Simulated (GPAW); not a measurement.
System: cubic perovskite-type HfPbO$_{3}$, space group Pm-3m (No. 221), 5 atoms in the cell.

```cif
data_structure
_symmetry_space_group_name_H-M 'P 1'
_symmetry_Int_Tables_number 1
_cell_length_a 4.1555
_cell_length_b 4.1555
_cell_length_c 4.1555
_cell_angle_alpha 90.000
_cell_angle_beta 90.000
_cell_angle_gamma 90.000
_cell_volume 71.76
loop_
_atom_site_label
_atom_site_type_symbol
_atom_site_fract_x
_atom_site_fract_y
_atom_site_fract_z
_atom_site_occupancy
Pb1 Pb 0.00000 0.00000 0.00000 1
Hf1 Hf 0.50000 0.50000 0.50000 1
O1 O 0.50000 0.50000 0.00000 1
O2 O 0.50000 0.00000 0.50000 1
O3 O 0.00000 0.50000 0.50000 1
```

GPAW; PBEsol, Hf d U = 8 eV, PAW data sets generated in the run's folder for this functional, no spin polarisation, no spin-orbit coupling, 7×7×7 k mesh, 800 eV cutoff, Fermi-Dirac smearing of 0.05 eV.

Predict the main features of the band structure and density of states. The path is Γ–X–M–Γ–R–X|M–R.

A semiconductor. The gap along this path is 2.22 eV and indirect, from the valence-band top at M to the conduction-band bottom at X; the smallest direct gap is 2.29 eV, at X. At R the top valence band lies only 0.03 eV lower. The top valence level at M is a single band, not degenerate (spin aside). The top valence band spans 0.9 eV and the lowest conduction band 4.1 eV. The direct gaps are 2.29 eV at X, 7.02 eV at Γ and 5.75 eV at R.

Spin-orbit coupling is left out, which matters for Pb and Hf. The cell is at 7 GPa in this functional. HfPbO3 is cubic only at high temperature; at room temperature it is distorted.

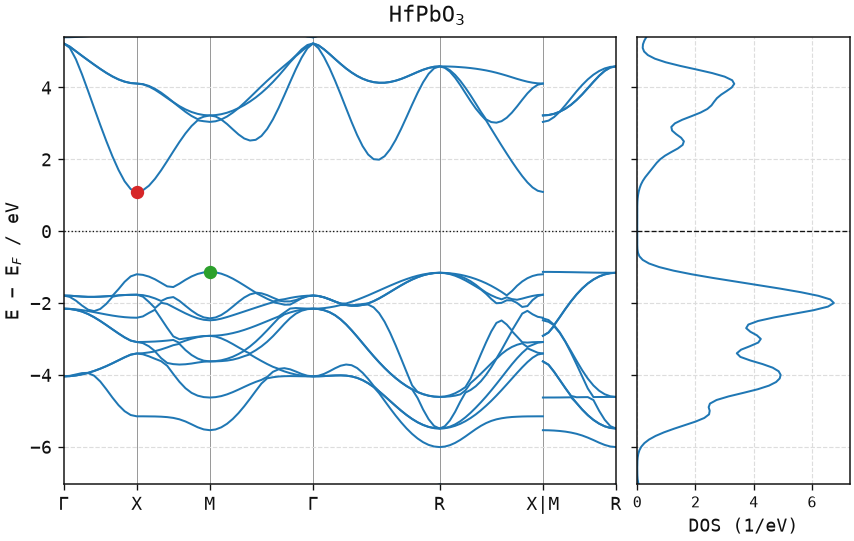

Band structure and density of states. Energies are counted from the Fermi level. The DOS curve is built from the levels of the k mesh with Gaussians 0.55 eV wide, which also blur the band edges; ripples of that width can come from the mesh.

Run time: the PBEsol+U band structure behind this (5 atoms in its input) took 3.7 min on one thread of Arm Neoverse V2. The host was shared with other jobs, which can slow a run.
